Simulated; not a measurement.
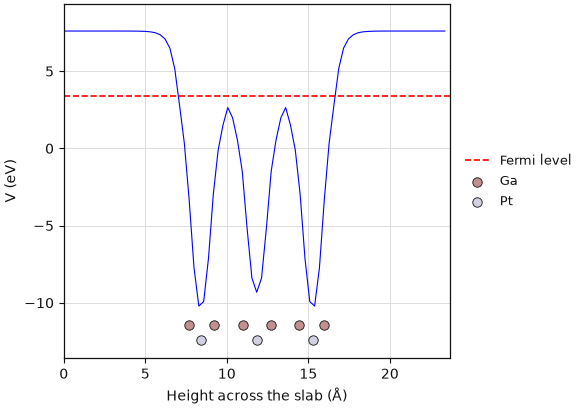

Describe the figure.

Plane-averaged electrostatic potential energy of an electron across the slab; circles at the bottom mark the heights of the atoms. System: a (111) slab cut from Ga$_{2}$Pt (Fm-3m), ended by Ga planes, 9 atoms in the cell. Computed with an electronic-structure code: DFT PBE, scalar-relativistic, plane waves, PAW, no spin polarisation, 9×9×1 k mesh, 420 eV cutoff.

The work function is 4.24 eV, the same on both faces. The two vacuum levels agree, so the slab has no net dipole along its normal. The outermost atoms are 8.3 Å apart, which leaves 15.4 Å of vacuum in a cell 23.7 Å high.

Spin-orbit coupling is left out, which matters for Pt.

The PBE single point behind this (9 atoms in its input) needed 66 s on 4 threads of Arm Neoverse V1, with a peak memory of 1.5 GiB. The host was shared with other jobs. The program was a development build.
